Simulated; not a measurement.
# ZrN: the cost of one run

Program: an electronic-structure code. Level of theory: DFT PBEsol, frozen-core PAW, scalar-relativistic unless said. These are calculated values, not measurements.

The COD entry's cell or inner coordinates are ideal or old and differ from later refinements, so a difference from it is no clean test against experiment.

### 1 The starting structure

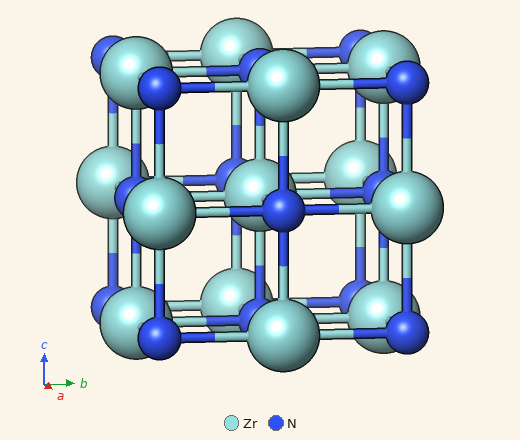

Start, viewed slightly off an axis; zirconium light teal, nitrogen blue. Atoms on the faces are drawn again on the opposite ones. The cell drawn here is the conventional one.

Structure file:

```cif
data_structure
_symmetry_space_group_name_H-M 'Fm-3m'
_symmetry_Int_Tables_number 225
_cell_length_a 4.6000
_cell_length_b 4.6000
_cell_length_c 4.6000
_cell_angle_alpha 90.000
_cell_angle_beta 90.000
_cell_angle_gamma 90.000
_cell_volume 97.34
loop_
_atom_site_label
_atom_site_type_symbol
_atom_site_symmetry_multiplicity
_atom_site_Wyckoff_symbol
_atom_site_fract_x
_atom_site_fract_y
_atom_site_fract_z
_atom_site_occupancy
Zr1 Zr 4 b 0.50000 0.00000 0.00000 1
N1 N 4 a 0.00000 0.00000 0.00000 1
```

Cartesian axes are those of the input's lattice vectors. The structure goes back to a database entry.

### 2 Cell and atoms relaxed, PAW

input.yaml reads:

```yaml
crystal:
  lattice:
    - [0.0, 2.3, 2.3]
    - [2.3, 0.0, 2.3]
    - [2.3, 2.3, 0.0]
  atoms:
    - { symbol: Zr, position: [0.5, 0.5, 0.5] }
    - { symbol: "N", position: [0.0, 0.0, 0.0] }
kpoints:
  mp_grid: { grid: [12, 12, 12] }
scf:
  occupations: { method: fermi_dirac, width: 0.1 }
hamiltonian:
  xc: pbesol
  pseudopotentials: { kind: paw }
relax:
  f_tol: 0.002
  max_steps: 80
  cell: {}
output:
  forces: true
  stress: true
```

The run is started by

```sh
dft run input.yaml --threads 2 --pin off --max-ram 5120MiB --backend cpu --events-out ev --progress --plain --runs-dir out
```

What time and memory should one allow on 2 threads of Arm Neoverse V1, shared host?

About 5.9 s, with a peak of 0.31 GiB.
